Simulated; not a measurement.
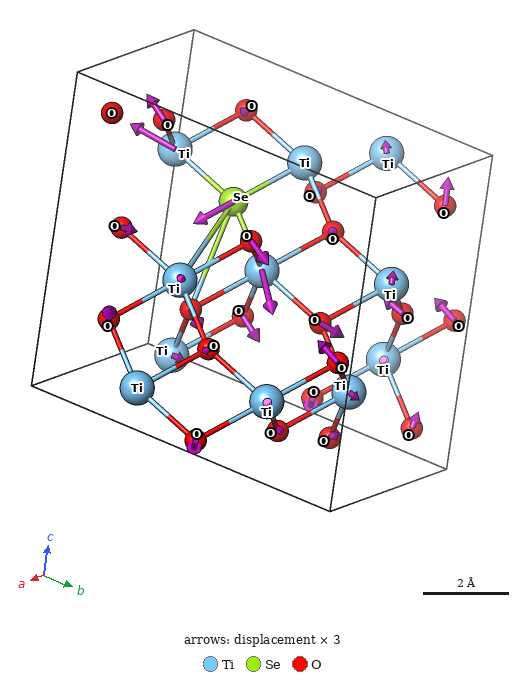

A relaxation of a defect cell of composition Ti₁₀SeO₁₉. The starting structure is drawn; purple arrows show the displacements, magnified 3 times.

A ball-and-stick model of the cell of the calculation (origin shifted), seen slightly off an axis.

Computed with DFT PBE, scalar-relativistic, plane waves, PAW.

Input
```yaml
crystal:
  lattice:
    - [-1.8995999942, -5.6987999826, 4.8488731938]
    - [-5.6987999826, 1.8995999942, -4.8488731938]
    - [5.6987999826, -1.8995999942, -4.8488731938]
  atoms:
    - { symbol: Ti, position: [0.4, 0.8, 0.6] }
    - { symbol: Ti, position: [0.0, 0.0, 0.0] }
    - { symbol: Ti, position: [0.2, 0.4, 0.8] }
    - { symbol: Ti, position: [0.8, 0.6, 0.2] }
    - { symbol: Ti, position: [0.6, 0.2, 0.4] }
    - { symbol: Ti, position: [0.5, 0.25, 0.75] }
    - { symbol: Ti, position: [0.1, 0.45, 0.15] }
    - { symbol: Ti, position: [0.3, 0.85, 0.95] }
    - { symbol: Ti, position: [0.9, 0.05, 0.35] }
    - { symbol: Ti, position: [0.7, 0.65, 0.55] }
    - { symbol: Se, position: [0.5, 0.0435185418, 0.5435185418] }
    - { symbol: O, position: [0.1, 0.2435185418, 0.9435185418] }
    - { symbol: O, position: [0.3, 0.6435185418, 0.7435185418] }
    - { symbol: O, position: [0.9, 0.8435185418, 0.1435185418] }
    - { symbol: O, position: [0.7, 0.4435185418, 0.3435185418] }
    - { symbol: O, position: [0.4, 0.5935185418, 0.3935185418] }
    - { symbol: O, position: [1.0, 0.7935185418, 0.7935185418] }
    - { symbol: O, position: [0.2, 0.1935185418, 0.5935185418] }
    - { symbol: O, position: [0.8, 0.3935185418, 0.9935185418] }
    - { symbol: O, position: [0.6, 0.9935185418, 0.1935185418] }
    - { symbol: O, position: [0.5, 0.4564814582, 0.9564814582] }
    - { symbol: O, position: [0.1, 0.6564814582, 0.3564814582] }
    - { symbol: O, position: [0.3, 0.0564814582, 0.1564814582] }
    - { symbol: O, position: [0.9, 0.2564814582, 0.5564814582] }
    - { symbol: O, position: [0.7, 0.8564814582, 0.7564814582] }
    - { symbol: O, position: [0.4, 0.0064814582, 0.8064814582] }
    - { symbol: O, position: [1.0, 0.2064814582, 0.2064814582] }
    - { symbol: O, position: [0.2, 0.6064814582, 0.0064814582] }
    - { symbol: O, position: [0.8, 0.8064814582, 0.4064814582] }
    - { symbol: O, position: [0.6, 0.4064814582, 0.6064814582] }
  host:
    lattice:
      - [-1.8995999942, 1.8995999942, 4.8488731938]
      - [1.8995999942, -1.8995999942, 4.8488731938]
      - [1.8995999942, 1.8995999942, -4.8488731938]
    atoms:
      - { symbol: Ti, position: [0.0, 0.0, 0.0] }
      - { symbol: Ti, position: [0.75, 0.25, 0.5] }
      - { symbol: O, position: [0.9564814582, 0.4564814582, 0.5] }
      - { symbol: O, position: [0.2064814582, 0.2064814582, 0.0] }
      - { symbol: O, position: [0.5435185418, 0.0435185418, 0.5] }
      - { symbol: O, position: [0.7935185418, 0.7935185418, 0.0] }
basis:
  ecutwfc: 420
  xc_grid: 2
kpoints:
  mp_grid: { grid: [2, 2, 2], shift: [0.5, 0.5, 0.5] }
hamiltonian:
  xc: pbe
scf:
  occupations: { method: gaussian, width: 0.02 }
output:
  forces: true
  stress: false
  eigenvalues: true
  charged_corrections: { defect_position: [0.5, 0.04351854, 0.54351854] }
  write_density: true
  write_potential: true
  elf: true
  volumetric_format: npy
relax:
  adjacent_minimum: "off"
  f_tol: 0.03
  max_steps: 40
```

Launched with:
```bash
dft run input.yaml --threads 8 --pin off --max-ram 16384MiB --backend cpu --events-out ev --progress --plain --runs-dir out
```

Q: Describe the change and its energy.

A: Over 8 geometry steps the energy falls by 6.256 eV per cell of the calculation. The largest force component goes from 13 to 0.015 eV/Å. The largest moves, 0.44 Å, are those of Ti1 and Ti5. Ti5 goes along [1 1 −1]. Largest moves by element: Ti 0.44 Å, Se 0.38 Å, O 0.28 Å. The cell doesn't change. Some distances before and after: Ti6–Se11 2.002 → 2.404 Å, Ti1–Ti6 3.080 → 3.481 Å, Ti1–Se11 1.946 → 2.316 Å, Ti10–Se11 3.914 → 3.655 Å. Bond angles that change, for instance: O15–Ti5–O20 102.5° → 118.6°, O20–Ti5–O30 180.0° → 164.2°, Ti1–Se11–Ti5 154.9° → 170.0°.

Limits of the set-up: the periodic images lie only 7.7 Å apart, so the values are limited by the cell's size.

Cost: the PBE relaxation behind this (30 atoms in its input) took 54 s of wall time on 8 threads of Arm Neoverse V2, with a peak memory of 1.3 GiB. The machine was shared, so the time is rough. The program was a development build.
